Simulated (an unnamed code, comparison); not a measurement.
System: Mo₈Ga₄₁ (rhombohedral Mo8Ga41 type), space group R-3 (No. 148).

Calculation (unnamed code): density functional and related methods for the ideal system with static nuclei, beside a published experiment.

The measurement: powder XRD refinement; crushed flux-grown single crystals.

Settings: LDA: 420 eV, k mesh 6×6×6, own relaxed cell; PBE: 420 eV, k mesh 6×6×6, own relaxed cell; PBE+D3(BJ): 420 eV, k mesh 6×6×6, own relaxed cell; PBEsol: 420 eV, k mesh 6×6×6, own relaxed cell.

What does the calculation give for the lattice constant c (R-3, standard setting, hexagonal axes) by several levels of theory beside the measured value? The cases: LDA; PBE; PBE+D3(BJ); PBEsol.

The measured value is 15.042 ± 0.002 Å. Nearest: PBE. From nearest to farthest: PBE 15.12 (+0.5 %); PBE+D3(BJ) 14.93 (−0.8 %); PBEsol 14.88 (−1.0 %); LDA 14.74 (−2.0 %) (values in Å). The measurement lies within the span of the levels: LDA falls short and PBE overshoots, the usual pattern of over- and underbinding.

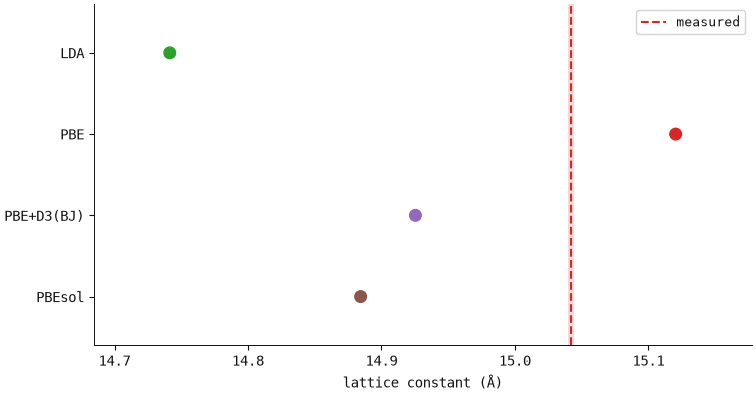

Note: about the measurement: measurement temperature not stated in passage; room temperature assumed; about the measurement and the calculation: same hexagonal-axes lattice constant of the R-3 phase; measured presumably at room temperature, computed with static nuclei.

Notes kept with the whole set of runs made for this paper; some concern runs or levels that aren't shown here:
- r2SCAN is not among the levels shown.

Wall time of the runs with 49 atoms in the input, where recorded: PBE single point, 18 s; PBEsol cell relaxation, 19 min; PBE cell relaxation, 19 min; LDA cell relaxation, 19 min; PBE+D3(BJ) cell relaxation, 21 min. They ran on 8 threads of Intel Xeon Platinum 8375C (Ice Lake). The times give a sense of scale, and aren't a controlled comparison. The hosts were shared with other jobs. The unnamed code was a development build.
